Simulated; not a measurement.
## Mending a geometry relaxation on KBr

System: KBr (Fm-3m, 2 atoms in the cell).
Method of run 1: DFT, PBE, plane waves, PAW, no spin polarisation.

The structure derives from a Materials Project entry. Some settings of this run were made unusual or wrong on purpose. Text and figures count atoms from 1; the logs count them from 0 in places.

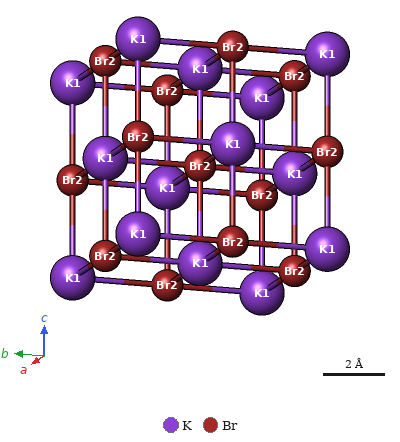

Figure 1. The input geometry (ball-and-stick view of the cell 4 times as large as that of the calculation, set on its symmetry axes, seen at an oblique angle; atoms are numbered from 1 in the order of the input). Near neighbours in the crystal (not all of them lie inside the picture): K has 6 Br at 3.29 Å; Br has 6 K at 3.29 Å.

Input, run 1:
```yaml
crystal:
  lattice:
    - [0.0, 3.29454097, 3.29454097]
    - [3.29454097, 0.0, 3.29454097]
    - [3.29454097, 3.29454097, 0.0]
  atoms:
    - { symbol: K, position: [0.0, 0.0, 0.0] }
    - { symbol: Br, position: [0.5, 0.5, 0.5] }
basis:
  ecutwfc: 420
  ecutrho_ratio: 1
kpoints:
  mp_grid: { grid: [6, 6, 6] }
hamiltonian:
  xc: pbe
scf:
  occupations: { method: gaussian, width: 0.02 }
  max_iter: 60
output:
  forces: true
  eigenvalues: true
  stress: true
relax:
  adjacent_minimum: "off"
  f_tol: 0.005
  max_steps: 80
  cell: { stress_tol: 0.05 }
```

Command:
```bash
dft run input.yaml --threads 8 --pin off --max-ram 20480MiB --backend cpu --events-out ev --progress --plain --runs-dir out
```

Hardware: 8 threads of Intel Xeon @ 2.70GHz, 189 GiB of memory available, shared host.

Output, shortened to warnings, some set-up lines, iterations and results (run 1):
```
Warning: basis.ecutrho_ratio = 1 (ecutrho = 420 eV) is below the records' recommended 1680 eV
Basis set: ecut = 420 eV, 1411 PW (Γ), exchange–correlation on 48×48×48 points (8 copies of the dense FFT grid, shifted against one another)
Symmetry: 48 space group operations
k-points: 16 of 216
Initial density: superposition of atomic densities (neutral atoms: chi_scale 0, normalization atom), corrected by the library's trained network
[...]
SCF iter   1: F=—  HF=-4324.673522 eV  |F-HF|=—  |Δ(HF+E_count)|=         —  Δρ=3.45e-3  dr2=2.95e-3  ethr=1.77e-3  ⟨swp⟩=6.1  Hψ=1322  notcnv=0
SCF iter   2: F=—  HF=-4324.676313 eV  |F-HF|=—  |Δ(HF+E_count)|=   2.79e-3  Δρ=1.63e-3  dr2=2.86e-4  ethr=1.84e-5  ⟨swp⟩=2.4  Hψ=522  notcnv=0
SCF iter   3: F=—  HF=-4324.677691 eV  |F-HF|=—  |Δ(HF+E_count)|=   1.38e-3  Δρ=5.58e-4  dr2=3.76e-5  ethr=1.79e-6  ⟨swp⟩=2.0  Hψ=384  notcnv=0
SCF iter   4: F=—  HF=-4324.677185 eV  |F-HF|=—  |Δ(HF+E_count)|=   5.06e-4  Δρ=7.05e-5  dr2=4.31e-6  ethr=2.35e-7  ⟨swp⟩=2.0  Hψ=384  notcnv=0
SCF iter   5: F=—  HF=-4324.677185 eV  |F-HF|=—  |Δ(HF+E_count)|=   1.47e-7  Δρ=2.38e-5  dr2=1.88e-7  ethr=2.69e-8  ⟨swp⟩=2.2  Hψ=268  notcnv=0
[... 34 lines ...]
SCF iter   8: F=—  HF=-4324.633828 eV  |F-HF|=—  |Δ(HF+E_count)|=   1.34e-8  Δρ=4.42e-6  dr2=9.27e-9  ethr=2.06e-9  ⟨swp⟩=2.0  Hψ=320  notcnv=0
SCF iter   9: F=—  HF=-4324.633828 eV  |F-HF|=—  |Δ(HF+E_count)|=   2.57e-9  Δρ=5.24e-7  dr2=4.37e-11  ethr=5.79e-11  ⟨swp⟩=2.0  Hψ=320  notcnv=0
SCF iter  10: F=-4324.633828 eV  HF=-4324.633828 eV  |F-HF|=2.73e-12  |Δ(HF+E_count)|=  3.77e-10  Δρ=9.77e-8  dr2=5.32e-12  ethr=1.00e-12  ⟨swp⟩=6.6  Hψ=898  notcnv=0
SCF 5 converged in 10 iterations: F = -4324.633828 eV  dr2 = 5.32e-12
relax step   5: F+E_penalty+E_count = -4324.63382825 eV  Δ(F+E_penalty+E_count) = +1.887e-1 eV  max|allowed force component| = 3.736e-27 eV/Å  Δτ_max = 0.0000 Å  P = -0.023 …
basis re-selected at this cell: Δ(F+E_penalty+E_count) = +1.887e-1 eV, ΔP = -0.035 GPa vs the last step (what re-selecting the basis moved, of the pressure what is left beyond the Pulay correction that the steps carried, after the strain that the cell walked since its last selection, with what the …
SCF converged after 10 iterations
Free energy (F): -4324.633828 eV
Harris-Foulkes:  -4324.633828 eV  (|F-HF|=2.73e-12)
Internal energy: -4324.633828 eV  (E = F + TS)
E sigma→0 (E₀):  -4324.633828 eV
Fermi energy:    1.483050 eV
--- Per-component energies (eV) ---
  E_band       = -158.378096
  E_kinetic    = 387.015756
  E_local      = -934.720171  (includes V_loc(G=0)·N_el)
  E_nonlocal   = 82.276092
  E_hartree    = 307.999766
  E_xc         = -400.081617
  E_vxc        = -268.892719  (∫ρ·V_xc dr)
  E_paw        = -3028.237411  (= ΣΔE_a)
  E_vpaw       = -40.053966  (= ΣTr[D̂ρ^β])
  E_aug_tail   = -0.002682  (compensation charges beyond the density's cutoff)
  E_ewald      = -738.883562
  E_smearing   = -0.000000  (= −TS)
  E_closure    = -0.000000  (closes the sum)
  Σ components = -4324.633828   (vs F -4324.633828, Δ=0.00e0)
--- Forces (eV/Å), atoms counted from 1 ---
  atom   1  K      0.00000000     0.00000000     0.00000000
  atom   2  Br     0.00000000     0.00000000    -0.00000000
  max |Σ_I F_I| component: 7.61e-27 eV/Å
--- Stress (GPa, compression-positive) ---
       -0.023464      -0.000000      -0.000000
       -0.000000      -0.023464      -0.000000
       -0.000000      -0.000000      -0.023464
  P = ⅓ Tr σ = -0.0235 GPa (-0.235 kbar)
--- Relaxed structure (4 steps of the walk, 4 accepted, 1 SCFs on fresh bases) ---
  F+E_penalty+E_count = -4324.63382825 eV   max|allowed force component| = 3.736e-27 eV/Å   (the final SCF, on the basis selected at the relaxed cell)
  cell:  # Å, volume = 91.2201 Å³
    - [9.17166965921206e-34, 3.572894873711627, 3.572894873711627]
    - [3.572894873711627, -1.1974124277304636e-33, 3.572894873711627]
    - [3.572894873711627, 3.572894873711627, 1.0955049870725517e-33]
  atoms:
[...]
```

What should be changed in this input?

This input holds a deliberate fault: a density cutoff below the usual four times the waves' (`basis.ecutrho_ratio`). The density grid cannot represent the products of the waves. The program still converged; that alone doesn't make its numbers results for the intended system. Warnings of the run: the cutoff is below the recommended one.

A run of the same system that converges differs from this input as follows (lines with − go, lines with + come):
```diff
-  ecutrho_ratio: 1
-  max_iter: 60
```

Output, shortened to warnings, some set-up lines, iterations and results (run 2):
```
Basis set: ecut = 420 eV, 1411 PW (Γ), exchange–correlation on 64×64×64 points (8 copies of the dense FFT grid, shifted against one another)
Symmetry: 48 space group operations
k-points: 16 of 216
Initial density: superposition of atomic densities (neutral atoms: chi_scale 0, normalization atom), corrected by the library's trained network
[...]
SCF iter   1: F=—  HF=-4324.495057 eV  |F-HF|=—  |Δ(HF+E_count)|=         —  Δρ=1.73e-4  dr2=1.12e-5  ethr=1.77e-3  ⟨swp⟩=6.8  Hψ=1347  notcnv=0
SCF iter   2: F=—  HF=-4324.494857 eV  |F-HF|=—  |Δ(HF+E_count)|=   2.01e-4  Δρ=2.31e-4  dr2=6.84e-5  ethr=7.03e-8  ⟨swp⟩=3.4  Hψ=614  notcnv=0
SCF iter   3: F=—  HF=-4324.494843 eV  |F-HF|=—  |Δ(HF+E_count)|=   1.39e-5  Δρ=1.04e-4  dr2=1.22e-5  ethr=7.03e-8  ⟨swp⟩=2.0  Hψ=304  notcnv=0
SCF iter   4: F=—  HF=-4324.494847 eV  |F-HF|=—  |Δ(HF+E_count)|=   4.79e-6  Δρ=3.57e-5  dr2=1.52e-6  ethr=7.03e-8  ⟨swp⟩=2.0  Hψ=304  notcnv=0
SCF iter   5: F=—  HF=-4324.494847 eV  |F-HF|=—  |Δ(HF+E_count)|=   3.22e-7  Δρ=1.38e-5  dr2=2.27e-7  ethr=9.47e-9  ⟨swp⟩=2.0  Hψ=239  notcnv=0
[... 20 lines ...]
SCF iter   4: F=—  HF=-4324.504010 eV  |F-HF|=—  |Δ(HF+E_count)|=   1.13e-8  Δρ=7.90e-7  dr2=2.82e-10  ethr=2.35e-11  ⟨swp⟩=2.7  Hψ=306  notcnv=0
SCF iter   5: F=—  HF=-4324.504010 eV  |F-HF|=—  |Δ(HF+E_count)|=  6.09e-11  Δρ=1.43e-7  dr2=2.71e-11  ethr=1.76e-12  ⟨swp⟩=2.0  Hψ=276  notcnv=0
SCF iter   6: F=-4324.504010 eV  HF=-4324.504010 eV  |F-HF|=2.73e-12  |Δ(HF+E_count)|=  9.09e-13  Δρ=3.90e-8  dr2=1.11e-12  ethr=1.00e-12  ⟨swp⟩=6.0  Hψ=785  notcnv=0
SCF 4 converged in 6 iterations: F = -4324.504010 eV  dr2 = 1.11e-12
relax step   4: F+E_penalty+E_count = -4324.50400992 eV  Δ(F+E_penalty+E_count) = -1.002e-4 eV  max|allowed force component| = 8.382e-30 eV/Å  Δτ_max = 0.0000 Å  P = +0.034 …
basis re-selected at this cell: Δ(F+E_penalty+E_count) = -1.002e-4 eV, ΔP = -0.002 GPa vs the last step (what re-selecting the basis moved, of the pressure what is left beyond the Pulay correction that the steps carried, after the strain that the cell walked since its last selection, with what the …
SCF converged after 6 iterations
Free energy (F): -4324.504010 eV
Harris-Foulkes:  -4324.504010 eV  (|F-HF|=2.73e-12)
Internal energy: -4324.504010 eV  (E = F + TS)
E sigma→0 (E₀):  -4324.504010 eV
Fermi energy:    2.931424 eV
--- Per-component energies (eV) ---
  E_band       = -138.691797
  E_kinetic    = 387.956601
  E_local      = -857.090757  (includes V_loc(G=0)·N_el)
  E_nonlocal   = 82.774443
  E_hartree    = 278.677127
  E_xc         = -400.404872
  E_vxc        = -269.349630  (∫ρ·V_xc dr)
  E_paw        = -3028.363083  (= ΣΔE_a)
  E_vpaw       = -40.336732  (= ΣTr[D̂ρ^β])
  E_aug_tail   = -0.000004  (compensation charges beyond the density's cutoff)
  E_ewald      = -788.053466
  E_smearing   = -0.000000  (= −TS)
  E_closure    = 0.000000  (closes the sum)
  Σ components = -4324.504010   (vs F -4324.504010, Δ=0.00e0)
--- Forces (eV/Å), atoms counted from 1 ---
  atom   1  K     -0.00000000     0.00000000    -0.00000000
  atom   2  Br     0.00000000    -0.00000000    -0.00000000
  max |Σ_I F_I| component: 1.58e-29 eV/Å
--- Stress (GPa, compression-positive) ---
        0.033880      -0.000000      -0.000000
       -0.000000       0.033880      -0.000000
       -0.000000      -0.000000       0.033880
  P = ⅓ Tr σ = 0.0339 GPa (0.339 kbar)
--- Relaxed structure (3 steps of the walk, 3 accepted, 1 SCFs on fresh bases) ---
  F+E_penalty+E_count = -4324.50400992 eV   max|allowed force component| = 8.382e-30 eV/Å   (the final SCF, on the basis selected at the relaxed cell)
  cell:  # Å, volume = 75.1885 Å³
    - [1.7515341363078591e-34, 3.3499672376496434, 3.3499672376496434]
    - [3.3499672376496434, -6.146292514680304e-34, 3.3499672376496434]
    - [3.3499672376496434, 3.3499672376496434, -1.1974124277304634e-33]
  atoms:
    - { symbol: K, position: [3.349168743281902e-36, -1.2178795431018243e-36, -7.916217029630184e-36] }
    - { symbol: Br, position: [0.5, 0.5, 0.5] }
```

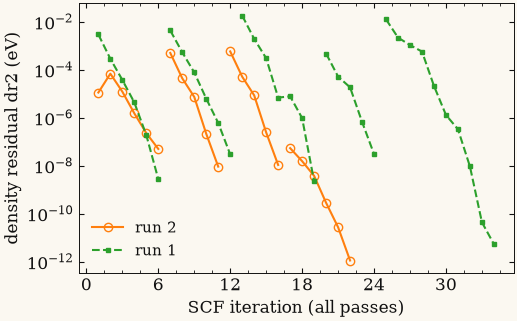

Figure 2. Convergence of the two runs: density residual dr2 against the SCF iteration. A break in a curve parts two SCF passes. Run 2 takes 22 iterations in all, and run 1 takes 34.

The two runs side by side:

| quantity | run 1 | run 2 |
| --- | --- | --- |
| outcome | converged | converged |
| free energy per atom (eV) | −2162.3169 | −2162.2520 |
| gap on the mesh (eV) | 3.66 | 4.32 |
| pressure (GPa) | −0.02 | 0.03 |
| volume per atom (Å³) | 45.61 | 37.59 |
| largest force (eV/Å) | 0.000 | 0.000 |
| SCF iterations | 34 | 22 |
| irreducible k-points | 16 | 16 |
| wall time (shared host) | 4 s | 2.3 s |

The free energy of run 2 is 64.9 meV per atom higher, which comes mainly from the change of cutoff or grids; a solver setting shouldn't move a converged energy. The gap on the mesh goes from 3.66 to 4.32 eV. The volume per atom goes from 45.61 to 37.59 Å³. The SCF takes 22 iterations over all geometry steps against 34. On the same kind of shared host run 2 took about 0.58 times as long.
